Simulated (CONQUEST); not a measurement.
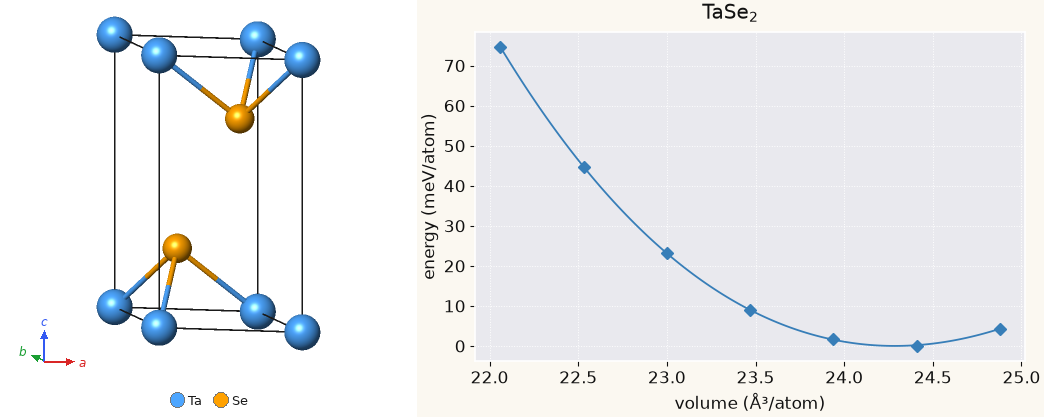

The plot gives the computed energy against volume for TaSe₂, space group P-3m1 (No. 164). The conventional cell is drawn beside the plot.

Starting cell:
```yaml
crystal:
  lattice:
    - [3.50985, 0.00000, 0.00000]
    - [0.00000, 6.07923, 0.00000]
    - [0.00000, 0.00000, 6.59960]
  atoms:
    - { symbol: Ta, position: [0.00000, 0.00000, 0.00000] }
    - { symbol: Ta, position: [0.50000, 0.50000, 0.00000] }
    - { symbol: Se, position: [0.00000, 0.66667, 0.75339] }
    - { symbol: Se, position: [0.50000, 0.16667, 0.75339] }
    - { symbol: Se, position: [0.00000, 0.33333, 0.24661] }
    - { symbol: Se, position: [0.50000, 0.83333, 0.24661] }
```

Method: DFT in numerical atomic orbitals with pseudopotentials, no spin polarisation; energies at scaled volumes of the given cell, shape and fractions fixed, counted from the fit's minimum, third-order Birch-Murnaghan fit (CONQUEST 1.3). Level: PBE.

k mesh 8×5×4; occupations Fermi–Dirac; smearing width 0.05 eV; potentials PseudoDojo NC PBE; program settings basis SZP, grid points 36,60,64.

From this curve and the settings, what does the calculation give for the pressure at the same points?

The pressure falls from 11.63 GPa at volume 22.06 Å³/atom to −2.28 GPa at 24.88 Å³/atom, and changes sign near 24.29 Å³/atom.

| volume (Å³/atom) | pressure (GPa) |
| --- | --- |
| 22.06 | 11.63 |
| 22.53 | 8.77 |
| 23.00 | 6.02 |
| 23.47 | 3.61 |
| 23.94 | 1.52 |
| 24.41 | −0.51 |
| 24.88 | −2.28 |

Caveats: small atomic basis; shape and atomic fractions are frozen while scaling, which makes layered, chain and framework solids too stiff.

The PBE equation of state behind this took 5 min of wall time on one thread of AMD EPYC 9R45 (Zen 5). The host was shared, so the time is rough.
